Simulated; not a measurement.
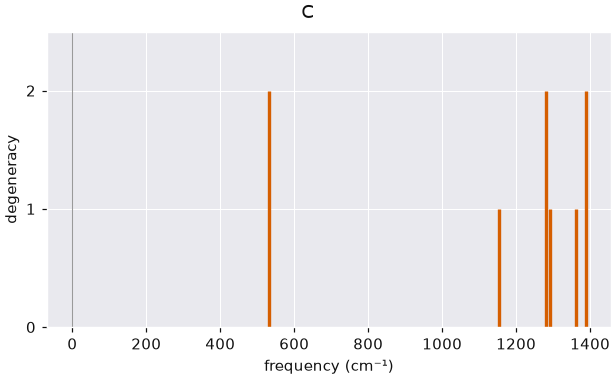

The picture above shows the zone-centre optical phonon frequencies (the three acoustic modes are left out) for C, space group P6_3/mmc (No. 194).

Starting cell:
```
CELL_PARAMETERS angstrom
2.45244 0.00000 0.00000
-1.22622 2.12387 0.00000
0.00000 0.00000 4.08432
ATOMIC_POSITIONS crystal
C 0.33333 0.66667 0.06301
C 0.66667 0.33333 0.56301
C 0.33333 0.66667 0.43699
C 0.66667 0.33333 0.93699
```

How it was computed, with an electronic-structure code: harmonic phonon frequencies at the zone centre with atoms at rest in the given cell, without the long-range term of polar modes, the three translations left out, imaginary frequencies are negative; plane waves with PAW datasets, Γ-centred k mesh. Level: PBE, no spin polarisation.

- wave cutoff: 420 eV
- k mesh: 12×12×6
- occupations: fixed
- pressure: 35 GPa
- phonon method: linear response

### What do the frequencies say about stability?

No frequency is imaginary, so the structure is stable to these displacements (zone-boundary modes weren't tested here).

### What is the highest frequency?

The highest mode lies at 1387.6 cm⁻¹.

### List the optical modes with their degeneracies.

533.0 (×2), 1153.9, 1281.2 (×2), 1290.6, 1361.0, 1387.6 (×2) cm⁻¹.

Note: response not fully shown to be converged on the k mesh.

The PBE phonon run behind this took 21 s (wall time) on one thread of AMD EPYC 9R45 (Zen 5), with a peak memory of 0.64 GiB. The command was `dft run input.yaml --threads 1 --pin off --max-ram 3072MiB --backend cpu --events-out ev --progress --plain --runs-dir out`. The host was shared, and the program was a development build.
